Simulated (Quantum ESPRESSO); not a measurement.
**Relaxation of cell and atoms of GaN**

System: GaN (P6₃mc, 4 atoms in the cell).
Method: Kohn-Sham DFT of a periodic cell, PW91 with D4, PseudoDojo 0.4.1 SR PBE standard, no spin polarisation (Quantum ESPRESSO 7.5).

The structure derives from an entry of the Crystallography Open Database.

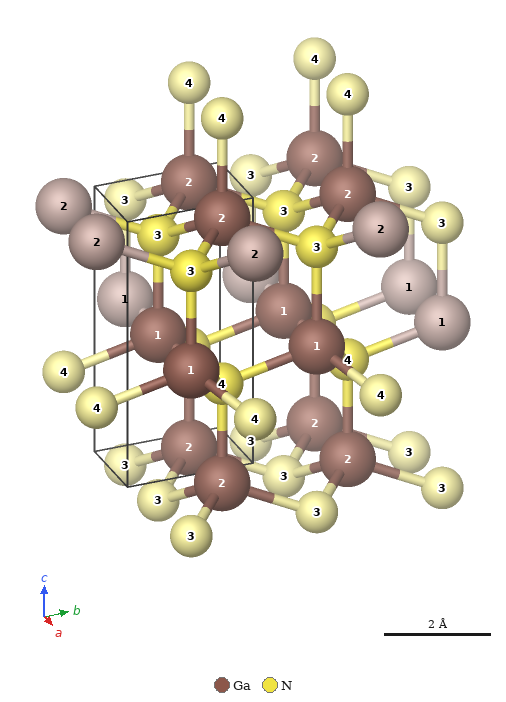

**Figure 1.** The structure as given in the input (ball-and-stick view of the cell of the calculation, repeated 2 × 2 × 1, seen slightly off an axis; neighbours outside the cell are drawn fainter; atoms are numbered from 1 in the order of the input).

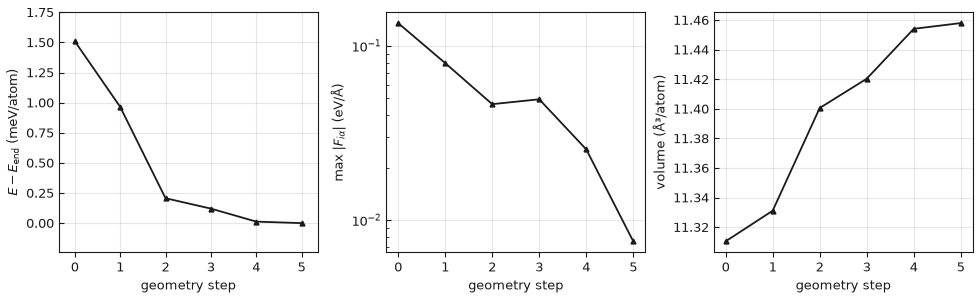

**Figure 2.** Progress of the relaxation, step by step (steps are counted from 0).

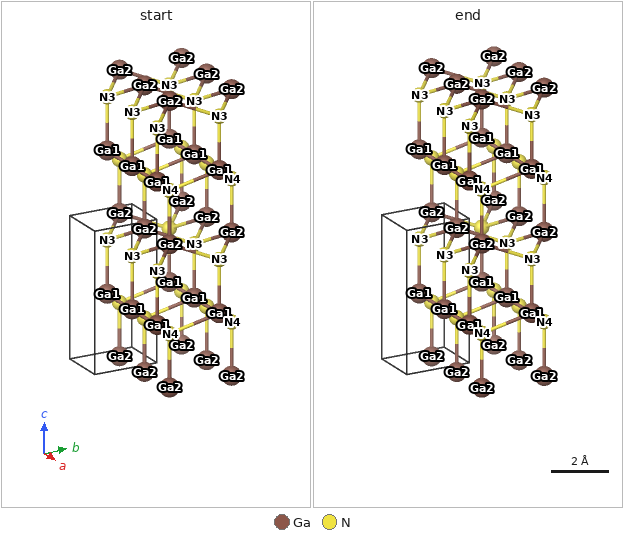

**Figure 3.** Before (left) and after (right) the relaxation, at one scale (ball-and-stick view of the cell of the calculation, repeated 3 × 2 × 2, seen slightly off an axis). The largest moves relative to the cell, 0.005 Å, are those of Ga1, Ga2, N3 and N4. Largest moves by element: N 0.005 Å, Ga 0.005 Å. The drawn cell changes as follows: a = b 3.180 → 3.191 Å (+0.4 %), c 5.166 → 5.197 Å (+0.6 %); the volume changes by +1.3 %. Among the contacts that change: Ga1–N3 1.937 → 1.958 Å, Ga1–N4 1.946 → 1.950 Å. The space group stays P6_3mc (No. 186). Over 5 geometry steps the energy falls by 1.5 meV per atom. The largest force component goes from 0.14 to 0.0076 eV/Å. (Atoms are counted from 1 in the order of the input.)

The input and output of the run follow.

The input:
```python
import numpy as np
from ase.calculators.espresso import Espresso, EspressoProfile
from ase.io import read

atoms = read('GaN.cif')

input_data = {
    'control': {'calculation': 'scf', 'prefix': 'pwscf', 'outdir': './tmp', 'tprnfor': True, 'tstress': True, 'disk_io': 'low'},
    'system': {'ecutwfc': 84.0, 'nbnd': 26, 'input_dft': 'pw91', 'occupations': 'smearing', 'smearing': 'fd', 'degauss': 0.00367493},
    'electrons': {'conv_thr': 8e-10, 'electron_maxstep': 120, 'mixing_beta': 0.5},
}
pseudopotentials = {'Ga': 'Ga.upf', 'N': 'N.upf'}
profile = EspressoProfile(command='pw.x', pseudo_dir='pseudo')
dft = Espresso(profile=profile, input_data=input_data, pseudopotentials=pseudopotentials, kpts=(10, 10, 5), koffset=(0, 0, 0))
from ase.calculators.mixing import SumCalculator
from dftd4.ase import DFTD4
d4 = DFTD4(method='pw91')
atoms.calc = SumCalculator([dft, d4])

from ase.optimize import BFGS
from ase.filters import FrechetCellFilter
done = BFGS(FrechetCellFilter(atoms), trajectory='opt.traj').run(fmax=0.02, steps=30)
print('converged', done)
print('cell (A)', np.round(atoms.cell.cellpar(), 5))
print(f'energy {atoms.get_potential_energy():.8f} eV')
print('forces (eV/A)')
print(np.round(atoms.get_forces(), 6))
print('stress (eV/A^3, Voigt)')
print(np.round(atoms.get_stress(), 8))
print(f'Fermi level {dft.get_fermi_level():.4f} eV')
print(f'D4 part {d4.get_potential_energy(atoms):.8f} eV')
atoms.write('final.traj')
```

File GaN.cif:
```
data_GaN
_cell_length_a 3.18000000
_cell_length_b 3.18000000
_cell_length_c 5.16600000
_cell_angle_alpha 90.00000000
_cell_angle_beta 90.00000000
_cell_angle_gamma 120.00000000
_space_group_name_H-M_alt 'P1'
_space_group_name_Hall 'P 1'
_space_group_IT_number 1
loop_
_space_group_symop_operation_xyz
'x,y,z'
loop_
_atom_site_label
_atom_site_type_symbol
_atom_site_symmetry_multiplicity
_atom_site_Wyckoff_symbol
_atom_site_fract_x
_atom_site_fract_y
_atom_site_fract_z
_atom_site_occupancy
Ga1 Ga 1 a 0.6666666667 0.3333333333 0.5000000000 1
Ga2 Ga 1 a 0.3333333333 0.6666666667 0.0000000000 1
N1 N 1 a 0.6666666667 0.3333333333 0.8750000000 1
N2 N 1 a 0.3333333333 0.6666666667 0.3750000000 1
```

Launch command:
```bash
OMP_NUM_THREADS=1 python run.py
```

Output:
```
Step          Energy          fmax
BFGS:    0    -4734.564864        0.273355
BFGS:    1    -4734.567041        0.215214
BFGS:    2    -4734.570074        0.067308
BFGS:    3    -4734.570419        0.049630
BFGS:    4    -4734.570851        0.025630
BFGS:    5    -4734.570901        0.007596
converged True
cell (A) [  3.19121   3.19121   5.19668  90.       90.      120.     ]
energy -4734.57090060 eV
forces (eV/A)
[[ 0.       -0.        0.007551]
 [-0.        0.        0.007551]
 [ 0.       -0.       -0.007551]
 [-0.        0.       -0.007551]]
stress (eV/A^3, Voigt)
[ 5.0870e-04  5.0873e-04 -1.8014e-04 -0.0000e+00  0.0000e+00  3.0000e-08]
Fermi level 11.4780 eV
D4 part -1.31302343 eV
```

Results in brief:

- outcome: converged
- space group (tolerance 0.01 Å): P6₃mc (186)
- electrons treated: 36
- free energy: −4734.5713 eV
- dispersion energy: −1.3130 eV
- Fermi energy: 11.478 eV
- gap on the k-point mesh: 1.91 eV
- pressure: −0.04 GPa
- final volume: 45.83 Å³
- largest force (length of the vector) at the end: 0.008 eV/Å
- final cell: a = 3.191 Å, b = 3.191 Å, c = 5.197 Å, α = 90.00°, β = 90.00°, γ = 120.00°
- hardware: 1 thread of Arm Neoverse V2, 128 GiB of memory available, shared host
- wall time: 7 min
- peak memory: 0.12 GiB

Notes:

Also noted for this run: potentials made for another functional; negative rho. Points of doubt noted for this run: potentials made for another functional.
